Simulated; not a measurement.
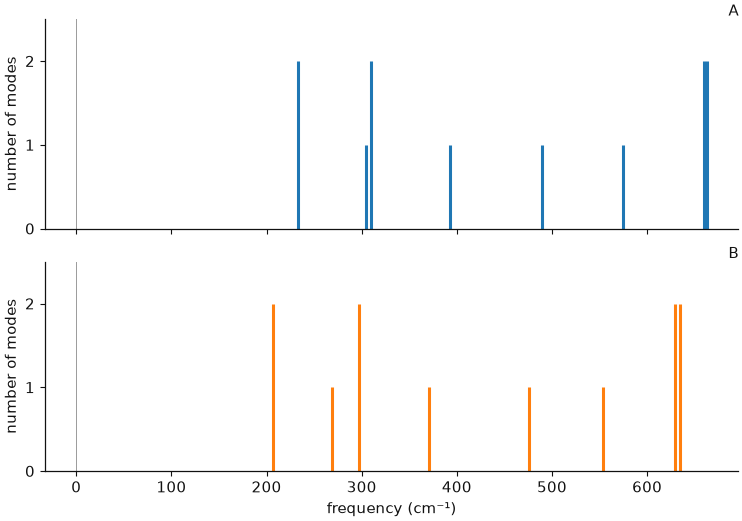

The figure compares two calculations of the zone-centre optical phonon frequencies (the three acoustic modes are left out). The first is for MgAl₂C₂, space group P-3m1 (No. 164).

Cell as given: a = 3.393 Å, b = 3.393 Å, c = 5.829 Å, α = 90.00°, β = 90.00°, γ = 120.00°; 5 atoms.

How it was computed, with an electronic-structure code: harmonic phonon frequencies at the zone centre with atoms at rest in the given cell, without the long-range term of polar modes, the three translations left out, imaginary frequencies are negative; plane waves with PAW datasets, Γ-centred k mesh. Level: PBEsol, no spin polarisation.

```csv
setting,value
wave cutoff,420 eV
k mesh,12×12×6
occupations,fixed
volume relative to the relaxed cell,1.02
phonon method,linear response
```

In the second, the cell is compressed by 3.9 % in volume, to 11.17 Å³/atom, with its shape relaxed.

Which of A and B is the second calculation, and what did the change do?

A. The highest mode rises from 634.5 to 662.8 cm⁻¹ (+4.5 %) and the lowest optical mode rises from 206.8 to 232.6 cm⁻¹ (+12 %). The shift of the highest mode amounts to a Grüneisen parameter of 1.09.

Run times: of two timed runs behind this (PBEsol phonon), the shorter took 5.4 min of wall time and the longer 5.5 min, on one thread of Arm Neoverse V1. Launch command: `dft run input.yaml --threads 1 --pin off --max-ram 3072MiB --backend cpu --events-out ev --progress --plain --runs-dir out`. The hosts were shared, and the program was a development build.
